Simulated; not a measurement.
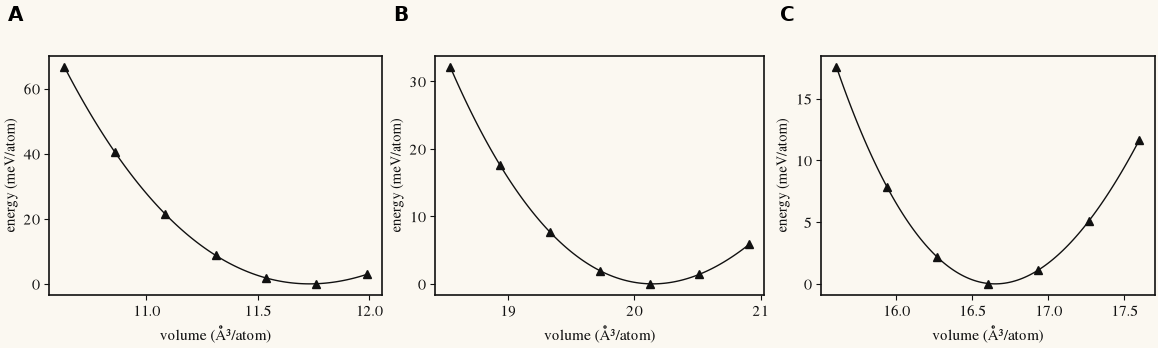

Each panel shows the energy against volume for one of these solids: Al, Fm-3m (No. 225); GaN, P6_3mc (No. 186); ZnS, F-43m (No. 216).

Method: plane-wave DFT, no spin polarisation; energies at scaled volumes of the given cell, shape and fractions fixed, counted from the fit's minimum, third-order Birch-Murnaghan fit. Level: BPBE.

**Match the panels to the solids.**

A is GaN (energy from 0.05 meV/atom to 66.65 meV/atom, V0 11.73 Å³/atom, B0 173 GPa); B is ZnS (energy from 0.01 meV/atom to 32.13 meV/atom, V0 20.15 Å³/atom, B0 69.4 GPa); C is Al (energy from 0.02 meV/atom to 17.56 meV/atom, V0 16.65 Å³/atom, B0 76.5 GPa).

For Al, limits of the calculation: the functional was run on potentials made for another functional.

For GaN, limits of the calculation: the functional was run on potentials made for another functional; the atomic fractions, and in a volume scan the shape, are frozen while scaling, which makes layered, chain and framework solids too stiff.

For ZnS, limits of the calculation: the functional was run on potentials made for another functional.

Cost: 3 timed runs behind this (BPBE equation of state) took 2.8 to 7.5 s of wall time each, on 2 threads of various Arm Neoverse and Intel Xeon processors. The hosts were shared with other jobs. The program was a development build.
